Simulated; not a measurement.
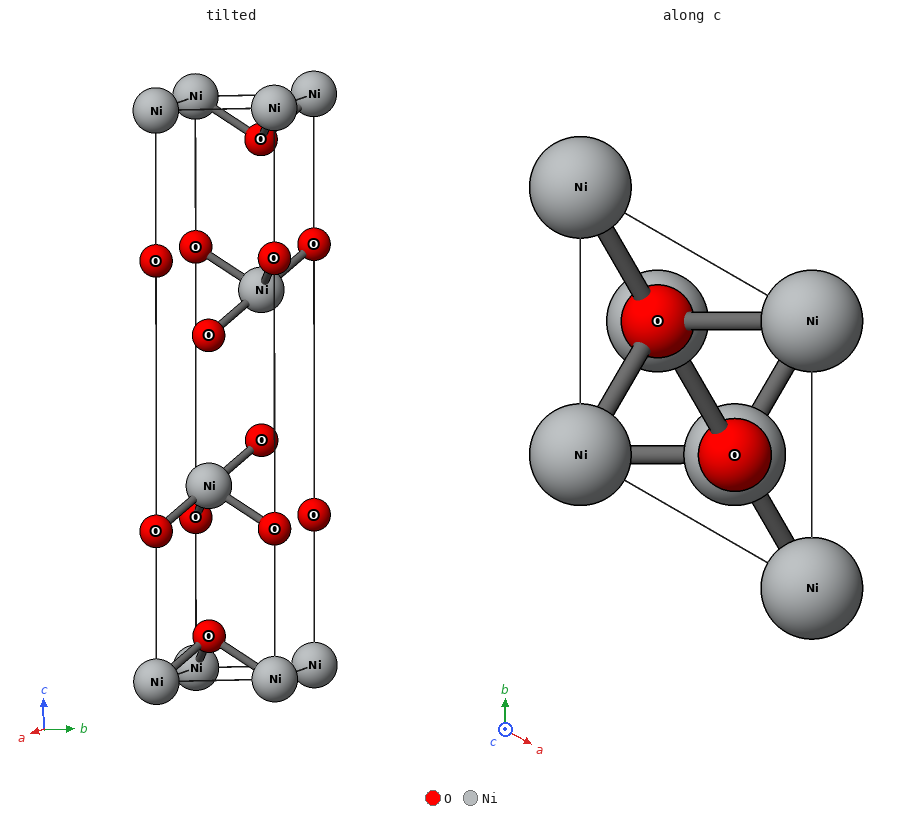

Structure drawing (ball-and-stick), viewed slightly off an axis and along the c axis. The drawn cell (a repeat of the simulation cell) is drawn as a box. Cell: a = 2.81 Å, b = 2.81 Å, c = 13.44 Å, α = 90.18°, β = 89.82°, γ = 120.00°.

The model was built from a structure as deposited in the Crystallography Open Database. Earlier steps of the study may have refined or changed the cell and positions. It was run through an electronic-structure code as a DFT input.

**Characterise what is shown.**

Its composition is NiO2. Strictly the space group is C2/m (No. 12, within 0.01 Å). It is a distorted form of a rhombohedral (trigonal R) structure, space group R-3m (No. 166) within 0.25 Å: cadmium chloride (CdCl₂) type. It has 9 atoms to the cell (3 Ni, 6 O). Around each O lie three Ni in a trigonal pyramidal arrangement at about 1.9 Å. Ni bonds to six O in a distorted octahedral arrangement at about 1.9 Å. The contacts within bonding distance build NiO2 layers parallel to (001).

Computational set-up: unnamed code, DFT PBE+D3(BJ), scalar-relativistic, plane waves, PAW, E_cut = 420 eV, k-points about 0.23 Å⁻¹ apart, Gaussian smearing of 0.02 eV, no spin polarisation (a spin-restricted run, not always the ground state).

**Classify it as metallic or gapped, with the value.**

A semiconductor at this level, with a gap of 0.94 eV, indirect.

**What net charge does each kind of atom have (Bader)?**

Ni +1.43 e; O -0.72 e.

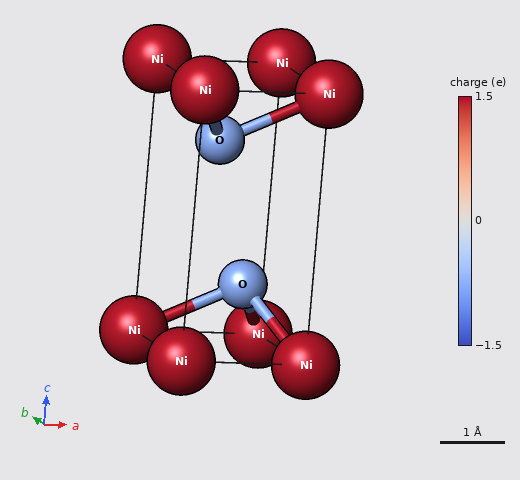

The atoms coloured by those charges. The run's cell of 3 atoms is drawn, so axes and origin can differ from the first picture.

**Is the structure in equilibrium?**

Yes. All forces vanish to within 0.01 eV/Å. The pressure is 0.0 GPa, close to zero.

A run of the PBE+D3(BJ) single point behind this (3 atoms in its input) took 42 s of wall time on one thread of Arm Neoverse V2, with a peak memory of 0.52 GiB. Command: `dft run input.yaml --threads 1 --pin off --max-ram 2560MiB --backend cpu --events-out ev --progress --plain --runs-dir out`. The host was shared, so the time is rough. The program was a development build.
